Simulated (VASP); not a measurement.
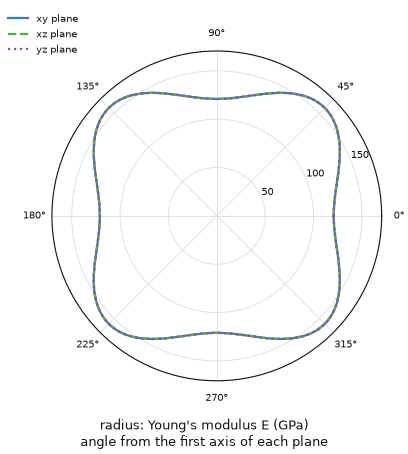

Plotted: Young's modulus as a function of direction in the xy, xz and yz planes.

How it was computed, with VASP 6.6.1: plane-wave DFT, no spin polarisation; elastic constants in Voigt order on the axes of the given cell. Level: PBEsol.

### For which of these solids was it computed?
A. MgB₂, P6/mmm (No. 191), 9.5 Å³/atom
B. ZnSe, F-43m (No. 216), 22.4 Å³/atom
C. Si, Fd-3m (No. 227), 20.1 Å³/atom

C, Si: E along x, y, z: 121, 121, 121 GPa. The others give: MgB₂, E along x, y, z: 438, 438, 271 GPa; ZnSe, E along x, y, z: 48.9, 48.9, 48.9 GPa.

Timing: 3 timed runs behind this (PBEsol elastic-constant) took 4 to 58 min of wall time each, on one MPI rank of Intel Xeon 6975P-C (Granite Rapids) or Intel Xeon Platinum 8488C (Sapphire Rapids). Shared hosts.
